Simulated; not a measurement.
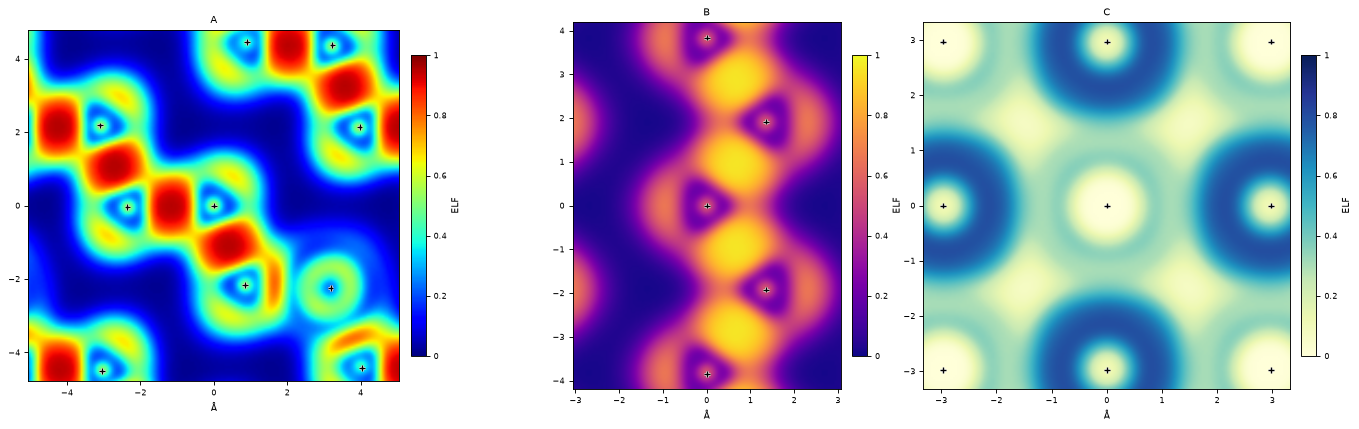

The electron localisation function of 3 systems, each on a plane through atoms (crosses mark nuclei in the plane).

The calculation used DFT PBEsol, scalar-relativistic, plane waves, PAW.

System 1: Si, the (110) plane of the conventional cell. Space group Fd-3m; a cell that goes back to a database of computed crystals (as listed there, or changed since), not necessarily the ambient phase.

System 2: SnSe, the (001) plane of the conventional cell. Space group Fm-3m.

```yaml
crystal:
  lattice:
    - [5.94551, 0.00000, 0.00000]
    - [0.00000, 5.94551, 0.00000]
    - [0.00000, 0.00000, 5.94551]
  atoms:
    - { symbol: Sn, position: [0.00000, 0.00000, 0.00000] }
    - { symbol: Sn, position: [0.50000, 0.50000, 0.00000] }
    - { symbol: Sn, position: [0.50000, 0.00000, 0.50000] }
    - { symbol: Sn, position: [0.00000, 0.50000, 0.50000] }
    - { symbol: Se, position: [0.50000, 0.00000, 0.00000] }
    - { symbol: Se, position: [0.00000, 0.50000, 0.00000] }
    - { symbol: Se, position: [0.00000, 0.00000, 0.50000] }
    - { symbol: Se, position: [0.50000, 0.50000, 0.50000] }
```

System 3: Si$_{31}$Pd (cell with a defect), the (001) plane of the calculation cell. 

> Which map belongs to which system?

Panel A is system 3, Si$_{31}$Pd: the plane holds Pd and Si. Si–Si (2.33 Å): the ELF peaks at about 0.95 between the atoms. Panel B is system 1, Si: the plane holds Si. Si–Si (2.35 Å): the ELF peaks at about 0.95 between the atoms: a shared electron pair. Panel C is system 2, SnSe: the plane holds Sn and Se. Sn–Se (2.97 Å): the ELF is about 0.40 at the midpoint.

Wall-clock times: PBEsol cell relaxation (2 runs, 2 atoms), 7.6 to 12 s each on 1 to 4 threads; PBEsol relaxation (32 atoms), 10 min on 4 threads. They ran on Intel Xeon at 2.1 GHz (Emerald Rapids) or Intel Xeon at 2.5 GHz (Skylake/Cascade Lake). Launch command of the longest: `dft run input.yaml --threads 4 --pin off --max-ram 8192MiB --backend cpu --events-out ev --progress --plain --runs-dir out`. This isn't a like-for-like benchmark. The hosts were shared, so the times are rough. The program was a development build.
